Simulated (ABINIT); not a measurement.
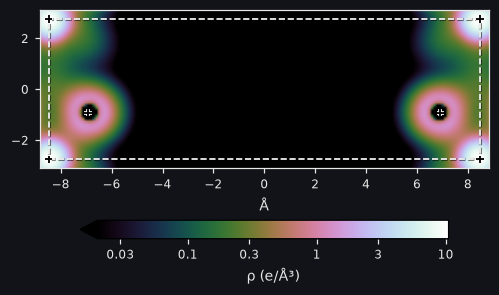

The valence charge density (pseudo) on a plane through atoms (crosses mark nuclei in the plane).

All numbers below come from Kohn-Sham DFT of a periodic cell, PBE, JTH PAW PBE v2.0 in ABINIT.

Candidates:
A. WS2, a = 3.18 Å, b = 3.18 Å, c = 16.95 Å, α = 90.00°, β = 90.00°, γ = 120.00°. Space group P-6m2; a cell that goes back to a database of computed crystals (as listed there, or changed since), not necessarily the ambient phase.
B. ScS, a = 5.17 Å, b = 5.17 Å, c = 5.17 Å, α = 90.00°, β = 90.00°, γ = 90.00°. Space group Fm-3m; computed pressure about 3 GPa in this cell.
C. Si2Ni, a = 5.41 Å, b = 5.41 Å, c = 5.41 Å, α = 90.00°, β = 90.00°, γ = 90.00°. Space group Fm-3m; computed pressure about 4 GPa in this cell; spin-polarised.

Q: Which candidate gave the map?

A: Candidate A: WS2 on the (110) plane of the conventional cell, which holds W and S. W–S (2.41 Å): ρ at the midpoint is about 0.63 e/Å³.

Wall times: PBE single point (2 runs, 2 to 3 atoms), 20 s to 5.9 min each; PBE band structure (3 atoms), 6.3 min. They ran on one thread of various Arm Neoverse and Intel Xeon processors. Launch command: `abinit run.abi > log 2>&1`. This isn't a like-for-like benchmark. The hosts were shared, so the times are rough.
